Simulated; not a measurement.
# Calculations on TaS$_{2}$

Part 1: Relaxation

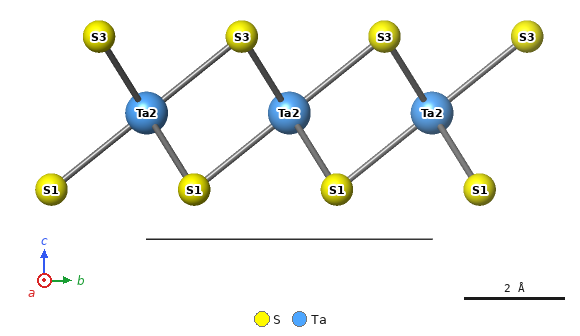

This is the input geometry for a relaxation of a slab of composition TaS₂ (cut from the P-3m1 phase). Style: ball-and-stick. Shown: the 2 × 2 repeat of the cell, outlined in the plane, without the vacuum, along the a axis.

Case: one layer taken out of the bulk.

Computed with DFT PBE+D3(BJ), scalar-relativistic, plane waves, PAW.

Input file:
```yaml
crystal:
  lattice:
    - [3.328326995, 0.0, 0.0]
    - [-1.6641634975, 2.8824157298, 0.0]
    - [0.0, 0.0, 32.1803051422]
  atoms:
    - { symbol: S, position: [0.6666666667, 0.3333333333, 0.4519868976] }
    - { symbol: Ta, position: [0.0, 0.0, 0.5] }
    - { symbol: S, position: [0.3333333333, 0.6666666667, 0.5480131024] }
  periodic: [true, true, false]
basis:
  ecutwfc: 420
kpoints:
  mp_grid: { grid: [15, 15, 1] }
hamiltonian:
  xc: pbe
  dispersion: d3bj
scf:
  occupations: { method: gaussian, width: 0.1 }
output:
  forces: true
  stress: true
  eigenvalues: true
relax:
  adjacent_minimum: "off"
  f_tol: 0.005
  max_steps: 80
  cell: { stress_2d_tol: 0.02 }
```

**Predict the outcome.**

Over 2 accepted moves (3 points after the start) the energy falls by 1.8 meV per cell of the calculation. Largest force component: 0.058 eV/Å at the start, 0.0034 eV/Å at the end. The SCF was repeated once at an unchanged geometry on a basis and grid sized afresh for the cell, which shifted the energy by 0.1 meV per cell of the calculation at most. No atom moves by more than 0.005 Å relative to the cell and the layer's centre. In the plane the drawn cell goes a 6.657 → 6.687 Å (+0.5 %), b 6.657 → 6.687 Å (+0.5 %). Near-neighbour distances that change, for instance: Ta2–Ta2 3.328 → 3.344 Å, S1–Ta2 2.466 → 2.471 Å.

Limits of the set-up: the cell has an odd number of electrons but was run without spin polarisation.

Part 2: Relaxation

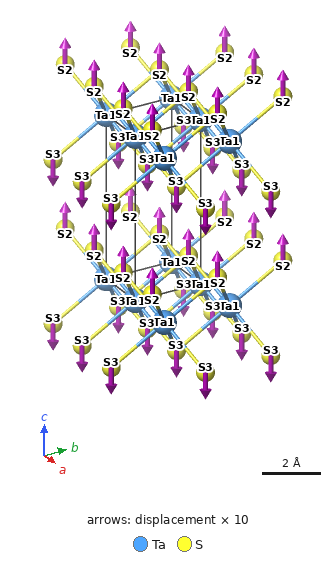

This is a relaxation of solid TaS2 (set up in P-3m1) (coarse preliminary run). The starting structure is drawn; purple arrows show the displacements (the part carried along by the change of the cell is left out), 10 times their true length.

The picture is a ball-and-stick view of the cell of the calculation, repeated 2 × 1 × 1 with one cell outlined, seen slightly off an axis.

These are results of DFT PBE+D3(BJ), scalar-relativistic, plane waves, PAW, not measurements. Set-up: plane-wave cutoff 420 eV; k-point mesh 9 × 9 × 4; occupations gaussian; smearing width 0.1 eV; no spin polarisation; cell and atoms relaxed; force threshold 0.05 eV/Å; at most 80 steps.

### Atoms of which element are displaced furthest, and by how much?

Sulfur: up to 0.097 Å, against 0.000 Å for tantalum.

### What did the optimiser do to the structure, and how much energy did it gain?

The energy falls by 31.8 meV per atom in 3 accepted moves (4 points after the start). Largest force component: 1.2 eV/Å at the start, 0.0067 eV/Å at the end. Pressure: 5.49 GPa at the start and −0.02 GPa at the end. At 1 point the geometry stayed and the basis and grid were re-selected for the new cell (energy shift of 0.1 meV per atom at most each time). The largest moves relative to the cell, 0.097 Å, are those of S2 and S3. S3 goes along −c. Ta stays in place. The drawn cell changes as follows: a = b 3.350 → 3.329 Å (−0.6 %), c 5.860 → 5.791 Å (−1.2 %); the volume changes by −2.4 %. Among the contacts that change: Ta1–S2 2.426 → 2.466 Å, Ta1–Ta1 3.350 → 3.329 Å. Bond angles that change, for instance: Ta1–S2–Ta1 87.3° → 84.9°, S2–Ta1–S2 87.3° → 84.9°, S2–Ta1–S3 92.7° → 95.1°. The space group stays P-3m1 (No. 164). The run took of the order of 12 core-seconds on a shared host.

Part 3: Series

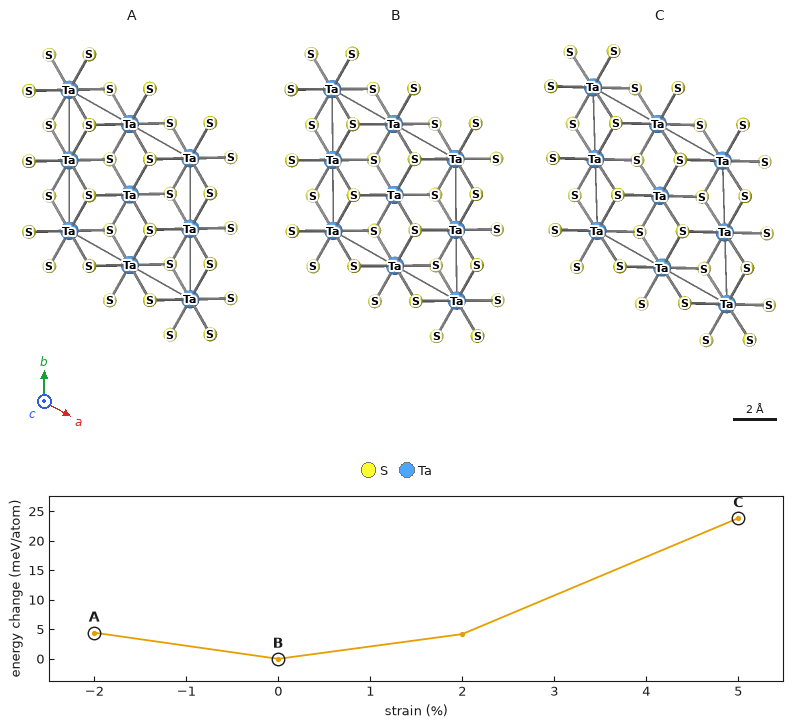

Members of a series of calculations on a slab of composition TaS2 (cut from the P-3m1 phase), marked on the first curve. Style: ball-and-stick. Shown: the 2 × 2 repeat of the cell, outlined in the plane, without the vacuum, along the c axis.

The calculation used an electronic-structure code, DFT PBE+D3(BJ), scalar-relativistic, plane waves, PAW. Settings: plane-wave cutoff 420 eV; k-point mesh 15 × 15 × 1; occupations gaussian; smearing width 0.1 eV; no spin polarisation.

Describe the series.

Answer. A sheet under strain in its plane, along x. A (strain −2.0 %): energy change 4.4 meV/atom. B (strain 0.0 %): energy change 0.0 meV/atom. C (strain 5.0 %): energy change 23.8 meV/atom. The rest compares A with C. In the plane the drawn cell goes a 6.553 → 7.021 Å (+7.1 %), b 6.654 → 6.772 Å (+1.8 %). Near-neighbour distances before and after: S–Ta 2.465 → 2.472 to 2.495 Å.

Limits of the set-up: the cell has an odd number of electrons but was run without spin polarisation.

Part 4: Scan

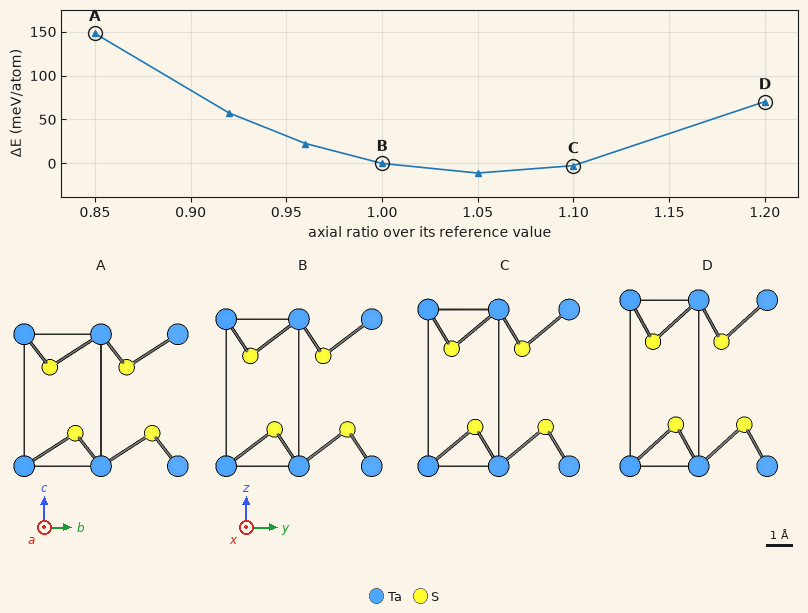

Energy scan for a crystal of TaS2 (P-3m1), in which the ratio of the cell's length along z to its lengths across, counted as 1 for the reference, is changed at fixed volume (a c/a path), with the atoms kept at their fractional coordinates. x, y and z are the Cartesian axes of the input. The lettered frames are marked on the plot. A ball-and-stick model of the cell of the calculation, repeated 2 × 2 × 1 with one cell outlined, seen along the a axis.

All numbers below come from an electronic-structure code, DFT LDA, scalar-relativistic, plane waves, PAW. Set-up: plane-wave cutoff 420 eV; k-point mesh 18 × 18 × 10; occupations gaussian; smearing width 0.15 eV; no spin polarisation. Energies (free energies at the smearing named) are counted from the cell as listed in its source, which wasn't relaxed.

### Read off the main features of the energy profile.

The lowest computed point lies at the relative ratio 1.05 (−11.0 meV/atom). The end points stand at 147.9 meV/atom (0.85) and 70.3 meV/atom (1.20). The unrelaxed reference is under a pressure of 1.5 GPa. The distortion keeps the space group P-3m1. At the relative ratio 1.20 the cell of the drawing goes a 3.350 → 3.152 Å, b 3.350 → 3.152 Å, c 5.860 → 6.617 Å.

The computed points:

| axial ratio over its reference value | ΔE (meV/atom) |
| --- | --- |
| 0.85 | 147.9 |
| 0.92 | 57.5 |
| 0.96 | 22.6 |
| 1.00 | 0.0 |
| 1.05 | −11.0 |
| 1.10 | −2.5 |
| 1.20 | 70.3 |
